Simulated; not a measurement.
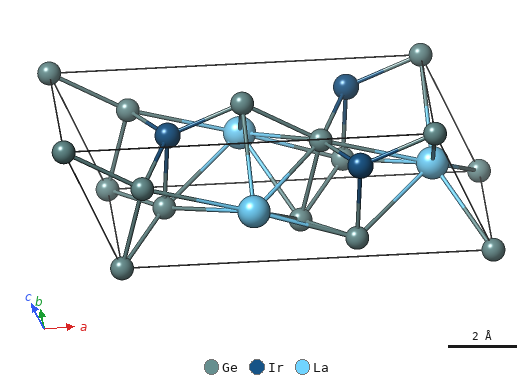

View from a general direction, drawn as a ball-and-stick model. One conventional unit cell is framed, with atoms on its boundary repeated.

Contacts drawn as bonds: Ge–Ge up to 2.78 Å, Ge–Ir up to 3.09 Å, Ge–La up to 4.10 Å (cut-off distances).

> What ratio of elements does the structure have?

LaGe3Ir. The cell holds 2 La, 6 Ge, 2 Ir, counting shared atoms by their share.

> Lattice type?

Base-centred monoclinic.

> State the space group and its number.

Cm (No. 8), with Ge on 2a, Ge on 2a, Ge on 2a, Ir on 2a and La on 2a.

Starting structure: a structure listed in the Materials Project. The cell was then strained or its atoms displaced on purpose. It was set up as input for a calculation with the program.

The PBE single point with spin-orbit coupling behind this was stopped at its time limit after 2.2 min of wall time on 4 threads of Arm Neoverse V2. Shared host; development build.
